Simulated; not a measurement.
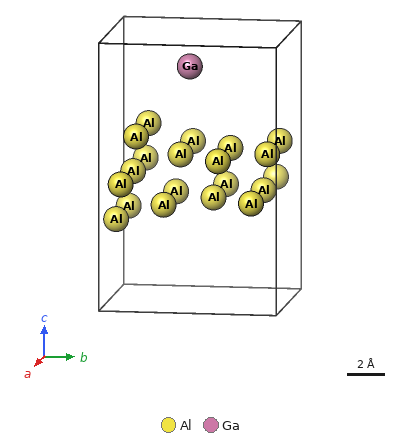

**Figure 1.** The structure (spheres-only view of the cell of the calculation, with the vacuum cut short, seen slightly off an axis). An atom can appear more than once, as a periodic image.

# Single-point calculation of Al₁₈Ga (part 1 of 3)

The run: single-point calculation of Al₁₈Ga (slab, 19 atoms in the cell). Method and program: DFT PBE, scalar-relativistic, plane waves, PAW, PAW set soft_1, spin-polarised.

The structure derives from a Materials Project entry. Figures and captions count atoms from 1; the log counts them from 0 in places.

Input
```yaml
crystal:
  lattice:
    - [5.7070863106, 0.0, 0.0]
    - [-1.4267715777, 9.7014842378, 0.0]
    - [0.0, 0.0, 21.7903703566]
  atoms:
    - { symbol: Al, position: [0.2662216041, 0.0648864163, 0.1835673251] }
    - { symbol: Al, position: [0.7662216041, 0.0648864163, 0.1835673251] }
    - { symbol: Al, position: [0.3354806058, 0.3419224231, 0.2292626118] }
    - { symbol: Al, position: [0.8354806058, 0.3419224231, 0.2292626118] }
    - { symbol: Al, position: [0.1493324061, 0.5973296244, 0.2384016691] }
    - { symbol: Al, position: [0.6493324061, 0.5973296244, 0.2384016691] }
    - { symbol: Al, position: [0.4631842064, 0.8527368258, 0.2475407264] }
    - { symbol: Al, position: [0.9631842064, 0.8527368258, 0.2475407264] }
    - { symbol: Al, position: [0.0319772088, 0.1277109188, 0.2937138804] }
    - { symbol: Al, position: [0.5319772088, 0.1277109188, 0.2937138804] }
    - { symbol: Al, position: [0.0997917591, 0.4042231282, 0.3452563312] }
    - { symbol: Al, position: [0.5997917591, 0.4042231282, 0.3452563312] }
    - { symbol: Al, position: [0.4144000554, 0.6596656509, 0.3524469372] }
    - { symbol: Al, position: [0.9144000554, 0.6596656509, 0.3524469372] }
    - { symbol: Al, position: [0.2263076953, 0.9110819271, 0.3607551939] }
    - { symbol: Al, position: [0.7263076953, 0.9110819271, 0.3607551939] }
    - { symbol: Al, position: [0.2962427213, 0.1814072012, 0.4034061933] }
    - { symbol: Al, position: [0.7962427213, 0.1814072012, 0.4034061933] }
    - { symbol: Ga, position: [0.4212427213, 0.4314072012, 0.5635686845], spin: 1.0 }
basis:
  ecutwfc: 420
kpoints:
  mp_grid: { grid: [5, 3, 1] }
hamiltonian:
  xc: pbe
  pseudopotentials: { kind: paw, paw: { folder: soft_1 } }
scf:
  occupations: { method: gaussian, width: 0.1 }
output:
  forces: true
  eigenvalues: true
  populations: true
magnetization:
  spin_polarized: true
efield:
  axis: 3
  dipole_correction: true
  ramp_width: 0.04
```

Hardware: 1 thread of Arm Neoverse V2, 24 GiB of memory available, shared host.

Launched with:
```bash
dft run input.yaml --threads 1 --pin off --max-ram 3072MiB --backend cpu --events-out ev --progress --plain --runs-dir out
```

Output
```
Engine: dft, aarch64-unknown-linux-gnu
Pseudopotentials: kind: paw
Pseudopotential: Al, paw, valence charge 3, recommended cutoff 420 eV (normal), [file]
Pseudopotential: Ga, paw, valence charge 13, recommended cutoff 420 eV (normal), [file]
Functional definition: PBE
  parameter kappa = 0.804
  parameter beta = 0.06672455060314922
  exchange = pbe_x(kappa = kappa, mu = beta*pi^2/3)
  correlation = pbe_c(beta = beta)
Crystal: 19 atoms, lattice volume = 1206.472 Å³
Basis set: ecut = 420 eV, 23617 PW (Γ), exchange–correlation on 80×144×300 points (8 copies of the dense FFT grid, shifted against one another)
Bands: 53, of which v1, the nominal top of the filled ones, is band 34 counted from 1 (33 counted from 0)
Symmetry: 1 space group operations
k-points: 8 of 15 (time reversal used)
Non-local potential: Al, projectors of the file, l = 0: 2, l = 1: 2, l = 2: 1
Non-local potential: Ga, projectors of the file, l = 0: 2, l = 1: 2, l = 2: 3, l = 3: 1
PAW form: soft (Blöchl's): semilocal exchange-correlation on the pseudo side does not see the compensation charge
PAW one-centre angular grid: Al, 110 points (default); XC on 64 Gauss nodes
PAW one-centre angular grid: Ga, 590 points (default); XC on 64 Gauss nodes
Starting moments: Σ|m| = 1 μB on 1 of 19 sites
Initial wavefunctions: pseudopotential atomic-orbital guess
Functional: x = pbe(κ = 0.804, μ = 0.2195149727645171), c = pbe(β = 0.06672455060314922)
```
